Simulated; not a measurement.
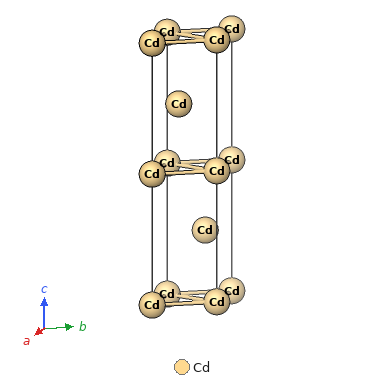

System: Cd, space group P6_3/mmc (No. 194). The picture shows the conventional cell.

The given structure:
```
Cd
1.0
     2.96045    0.00000    0.00000
    -1.48022    2.56382    0.00000
     0.00000    0.00000   11.64336
Cd
4
Cartesian
  0.0000 0.0000 0.0000
  0.0000 1.7092 2.9108
  0.0000 0.0000 5.8217
  1.4802 0.8546 8.7325
```

Input of one of the runs behind the figure:
```
crystal:
  lattice:
    - [3.0930676374, 0.0, 0.0]
    - [-1.5465338187, 2.6786751496, 0.0]
    - [0.0, 0.0, 10.43073696]
  atoms:
    - { symbol: Cd, position: [0.0, 0.0, 0.0] }
    - { symbol: Cd, position: [0.33333333, 0.66666667, 0.25] }
    - { symbol: Cd, position: [0.0, 0.0, 0.5] }
    - { symbol: Cd, position: [0.66666667, 0.33333333, 0.75] }
basis:
  ecutwfc: 500
kpoints:
  mp_grid: { grid: [15, 15, 4] }
hamiltonian:
  xc: r2scan
scf:
  occupations: { method: gaussian, width: 0.1 }
output:
  forces: true
  stress: true
  eigenvalues: true
relax:
  adjacent_minimum: "off"
  f_tol: 0.005
  max_steps: 80
  cell: { stress_tol: 0.05 }
```

Launched with:
```bash
dft run input.yaml --threads 1 --pin off --max-ram 2560MiB --backend cpu --events-out ev --progress --plain --runs-dir out
```

Calculation: third-order Birch-Murnaghan fit to density functional energies at scaled volumes of the given relaxed cell, shape and atoms relaxed at each volume (as far as symmetry leaves them free); energies count from the fitted minimum; plane waves with PAW datasets, Γ-centred k mesh. Level: r2SCAN, no spin polarisation.

wave cutoff 500 eV; k mesh 15×15×4; occupations Gaussian; smearing width 0.1 eV.

Predict the energy above the minimum and pressure against volume. The volume takes the values 20.768, 21.431, 22.093, 22.756, 23.419 Å³/atom.

A third-order Birch–Murnaghan fit gives V0 = 22.11 Å³/atom, B0 = 38.3 GPa. The energy above the minimum is 12.2 meV/atom at volume 20.768 Å³/atom and 7.5 meV/atom at 23.419 Å³/atom; the lowest computed point is at volume 22.093 Å³/atom (0.1 meV/atom), and no other minimum shows among the points. The pressure falls from 3.33 GPa at volume 20.768 Å³/atom to −1.81 GPa at 23.419 Å³/atom, and changes sign near 22.09 Å³/atom. The solid is metallic at every point.

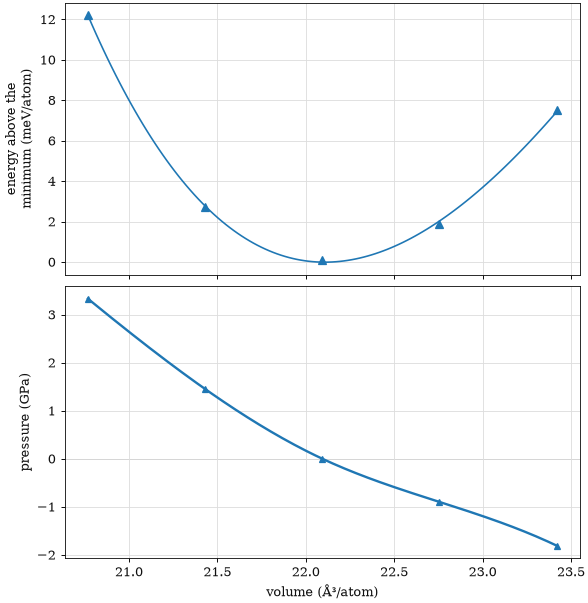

Note: pressure derivative unusual.

Wall-clock times with 4 atoms in the input, where recorded: r2SCAN fixed-volume relaxation (4 runs), 1.7 to 2.9 min each; r2SCAN cell relaxation, 8.3 min. They ran on one thread of Arm Neoverse V1. Each time covers all that its run computed. The hosts were shared, and the program was a development build.
